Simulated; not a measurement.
## Electronic structure of LaGaO3 in real space

Input

```
crystal:
  lattice:
    - [3.8781520801, 0.0, 0.0]
    - [0.0, 3.8781520801, 0.0]
    - [0.0, 0.0, 3.8781520801]
  atoms:
    - { symbol: La, position: [0.5, 0.5, 0.5] }
    - { symbol: Ga, position: [0.0, 0.0, 0.0] }
    - { symbol: O, position: [0.0, 0.5, 0.0] }
    - { symbol: O, position: [0.0, 0.0, 0.5] }
    - { symbol: O, position: [0.5, 0.0, 0.0] }
kpoints:
  mp_grid: { grid: [6, 6, 6] }
  band_path:
    path: [[0.0, 0.0, 0.0], [0.0, 0.5, 0.0], [0.5, 0.5, 0.0], [0.5, 0.5, 0.5]]
    npoints: 1
hamiltonian:
  xc: pbe
scf:
  occupations: { method: fermi_dirac, width: 0.02 }
  n_extra_bands: 5
output:
  forces: true
  stress: true
  eigenvalues: true
  write_density: true
  write_potential: true
  elf: true
  volumetric_format: npy
```

Launched as:

```sh
dft run input.yaml --threads 4 --pin off --max-ram 4608MiB --backend cpu --events-out ev --progress --plain --runs-dir out
```

Below, planes, directions and counts refer to the conventional cell (a = 3.88 Å, b = 3.88 Å, c = 3.88 Å, α = 90.00°, β = 90.00°, γ = 90.00°).

Space group Pm-3m; a cell that goes back to a database of computed crystals (as listed there, or changed since), not necessarily the ambient phase; started from the database structure prototype, which need not be the ambient phase; computed pressure about 5 GPa in this cell.

Level of theory: DFT, PBE, plane waves, PAW.

The density is the valence pseudo-density of a PAW calculation; it isn't the true density close to the nuclei.

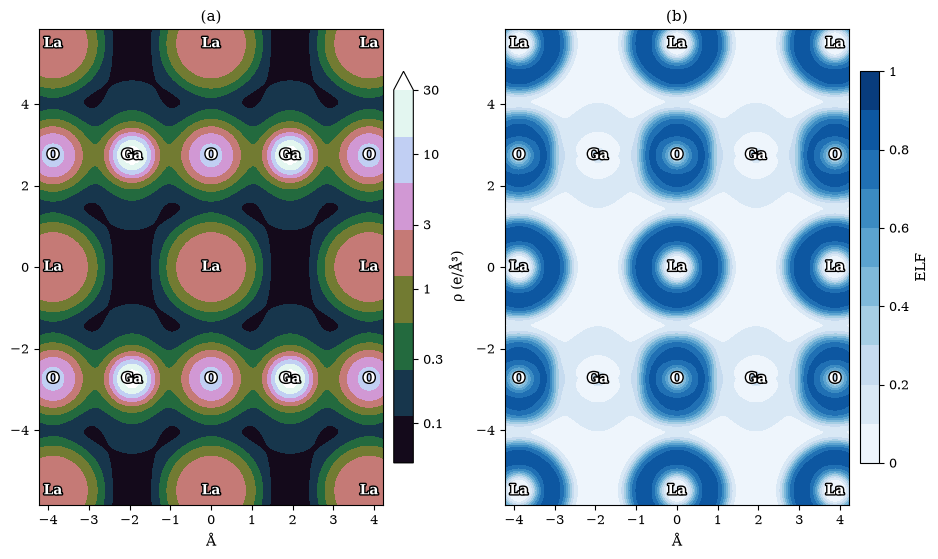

Figure 1. (a) valence electron density; (b) electron localisation function on the (110) plane of the conventional cell.

Interpret the plot.

- The plane passes through La, Ga and O nuclei.
- Ga–O (1.94 Å): the density is about 0.68 e/Å³ at the midpoint; the ELF peaks at about 0.80 in the valence shell of O, 0.6 Å from its nucleus, and is about 0.30 at the midpoint.
- La–O (2.74 Å): ρ at the midpoint is about 0.23 e/Å³; the ELF is about 0.15 at the midpoint: an ionic contact with no shared pair.
- Between the atoms the lowest density in this plane is 0.05 e/Å³.
- The features right at La lie inside the PAW spheres, where the map follows smoothed inner orbitals and isn't to be read closely.

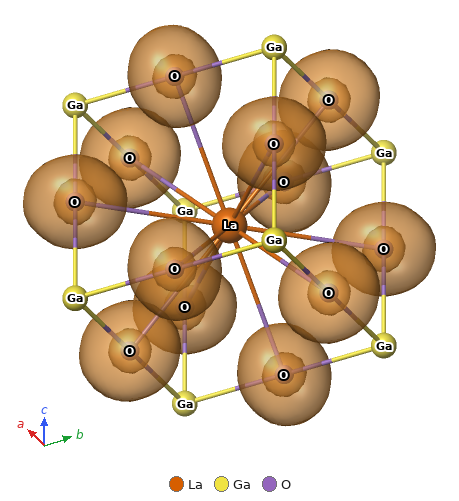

Figure 2. Isosurface of the electron localisation function at 0.7 (orange), seen at an oblique angle. Only the valence region is drawn (cores and ρ < 0.01 e/Å³ removed). Sticks mark near contacts.

What do the ELF domains correspond to?

The ELF exceeds this value in three regions wrapped around O (the valence shell of each), counted in one cell of 5 atoms. Regions shared between cells count once.

Metal or insulator at this level of theory?

It is gapped, with a Kohn–Sham gap of 3.4 eV at the computed k-points (the band edges may lie off the mesh, which would make the gap smaller).

Cost: the PBE single point behind this (5 atoms in its input) took 1.3 s of wall time on 4 threads of Arm Neoverse V1, with a peak memory of 0.38 GiB. The host was shared, and the program was a development build.
